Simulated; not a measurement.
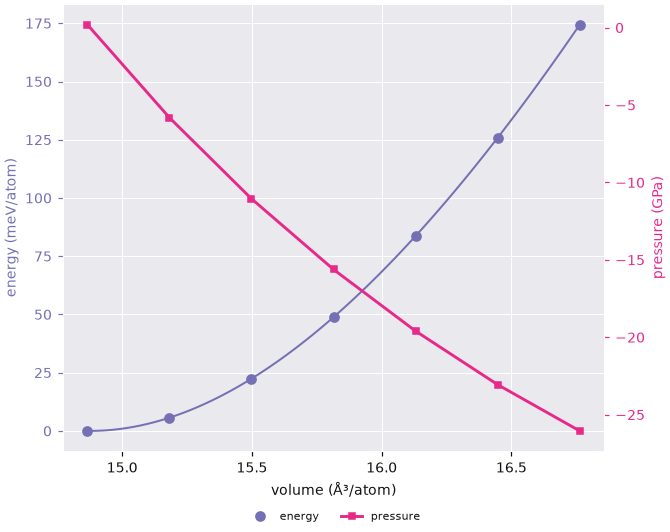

The picture above shows the energy and pressure against volume for Pt, space group P6_3/mmc (No. 194).

Structure:
```yaml
crystal:
  lattice:
    - [2.76067, 0.00000, 0.00000]
    - [-1.38033, 2.39081, 0.00000]
    - [0.00000, 0.00000, 4.79213]
  atoms:
    - { symbol: Pt, position: [0.33333, 0.66667, 0.25000] }
    - { symbol: Pt, position: [0.66667, 0.33333, 0.75000] }
```

How it was computed, with an electronic-structure code: all-electron LAPW DFT, no spin polarisation; energies at scaled volumes of the given cell, shape and fractions fixed, counted from the fit's minimum, third-order Birch-Murnaghan fit. Level: LDA.

- k mesh: 11×11×6
- occupations: Fermi–Dirac
- smearing width: 0.05 eV
- potentials: all electron LAPW, scalar relativistic
- program settings: basis error eV/atom 0.001

How stiff is the solid, and where is its volume at rest?

A third-order Birch–Murnaghan fit gives V0 = 14.88 Å³/atom, B0 = 301 GPa and B′ = 5.4.

Read off the course of the pressure.

It falls from 0.20 GPa at volume 14.87 Å³/atom to −26.05 GPa at 16.76 Å³/atom, and changes sign near 14.88 Å³/atom.

Limits of the calculation: the fit and the printed pressures may not fully agree, or the minimum may lie near the end of the range; spin-orbit coupling left out, heavy elements; the atomic fractions, and in a volume scan the shape, are frozen while scaling, which makes layered, chain and framework solids too stiff.

The computed values:

| volume (Å³/atom) | energy (meV/atom) | pressure (GPa) |
| --- | --- | --- |
| 14.87 | 0 | 0.20 |
| 15.18 | 6 | −5.81 |
| 15.50 | 22 | −11.05 |
| 15.81 | 49 | −15.62 |
| 16.13 | 84 | −19.60 |
| 16.45 | 126 | −23.06 |
| 16.76 | 174 | −26.05 |

Timing: a run of the LDA equation of state behind this (2 atoms in its input) took 4.6 min of wall time on one thread of Intel Xeon at 2.7 GHz. The host was shared with other jobs. The program was a development build.
